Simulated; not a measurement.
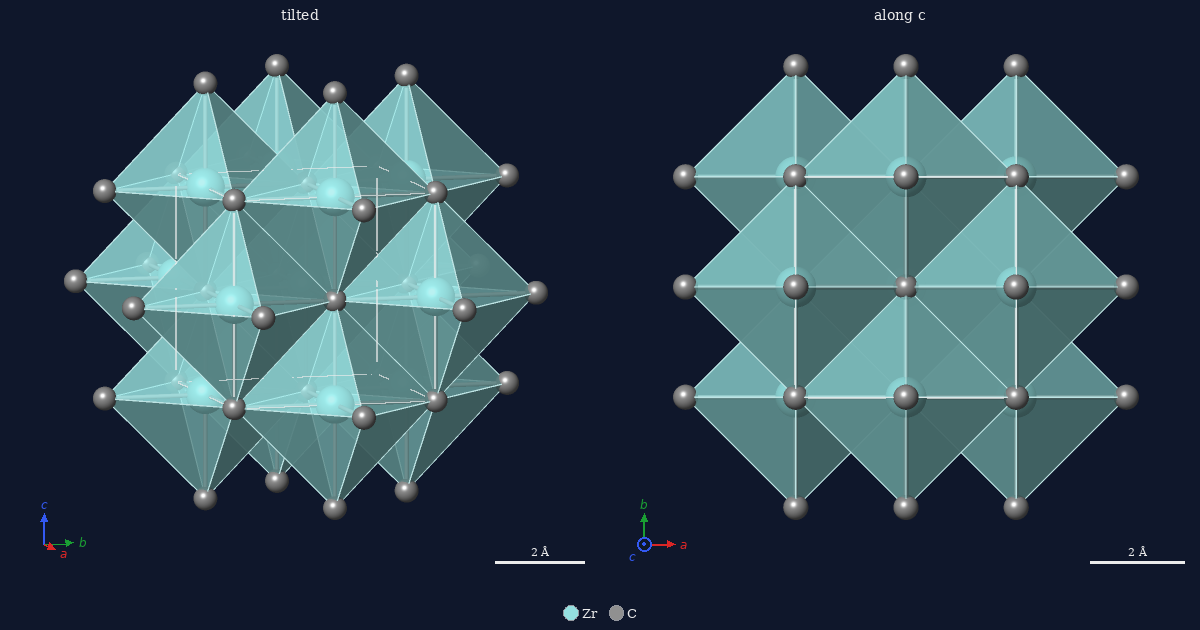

Drawn in the polyhedral manner and seen slightly off an axis and along the c axis. The conventional unit cell is drawn as a box. A few atoms beyond the faces are included. Cell: a = 4.71 Å, b = 4.71 Å, c = 4.71 Å, α = 90.00°, β = 90.00°, γ = 90.00°.

The structure comes from a measured structure from the Crystallography Open Database. Earlier steps of the study may have refined or changed the cell and positions. It was the input of a calculation with the program.

Q: In words:

A: It has the composition ZrC. It belongs to space group Fm-3m (No. 225) and has a face-centred cubic lattice. Prototype: rock salt (NaCl type). In the cell are 4 Zr, 4 C, which makes 4 formula units. The polyhedra are ZrC6 octahedra; they share corners and edges. Each Zr has six C in an octahedral arrangement at about 2.4 Å. The coordination shell of C holds six Zr in an octahedral arrangement at about 2.4 Å. Some metal-metal contacts may not be counted.

Level of theory and settings: DFT r2SCAN, scalar-relativistic, plane waves, PAW, E_cut = 500 eV, k-points about 0.12 Å⁻¹ apart, Gaussian smearing of 0.1 eV, no spin polarisation.

Q: Classify it as metallic or gapped, with the value.

A: No gap: in this calculation bands cross the Fermi level.

Q: State the Bader charges by element.

A: Zr +2.00 e; C -2.00 e.

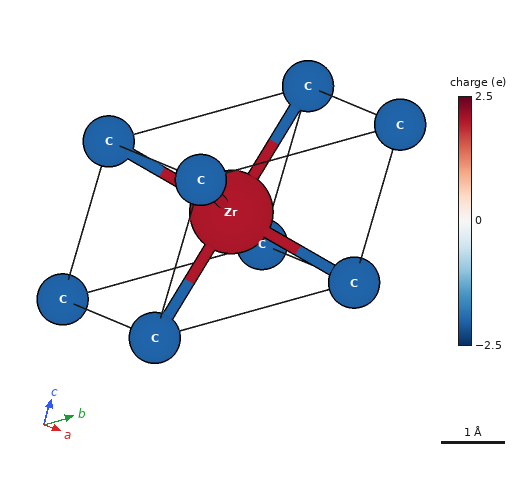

The atoms coloured by those charges. The run's cell of 2 atoms is drawn, so axes and origin can differ from the first picture.

Q: Is the structure in equilibrium?

A: Nearly. All forces vanish to within 0.01 eV/Å. The pressure is 0.4 GPa, so the cell would expand.

Cost: the r2SCAN single point behind this (2 atoms in its input) took 18 s of wall time on one thread of Intel Xeon 6975P-C (Granite Rapids), with a peak memory of 0.51 GiB. The command was `dft run input.yaml --threads 1 --pin off --max-ram 2560MiB --backend cpu --events-out ev --progress --plain --runs-dir out`. The host was shared, and the program was a development build.
